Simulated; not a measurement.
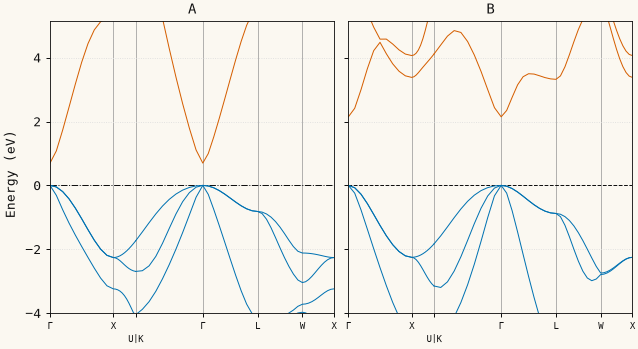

Band structures of two compounds with space group F-43m and 2 atoms in the cell that differ in one element, each in its own cell. Zero is the valence-band top, or the Fermi level for a metal. Level of theory: DFT, PBE, plane waves, PAW, no spin polarisation.

### Which panel is which compound? They are ZnO and ZnS.

A is ZnO; B is ZnS. Gaps along the path: ZnO 0.70 eV (direct), at 11.8 Å³ per atom; ZnS 2.15 eV (direct), at 19.6 Å³ per atom. Going from O to the heavier S widens the gap by 1.45 eV.

Of two timed runs behind this (PBE band structure; inputs of 2 atoms), the shorter took 1.5 s of wall time and the longer 1.6 s, on 2 threads of Arm Neoverse V1. The hosts were shared, so the times are rough. The program was a development build.
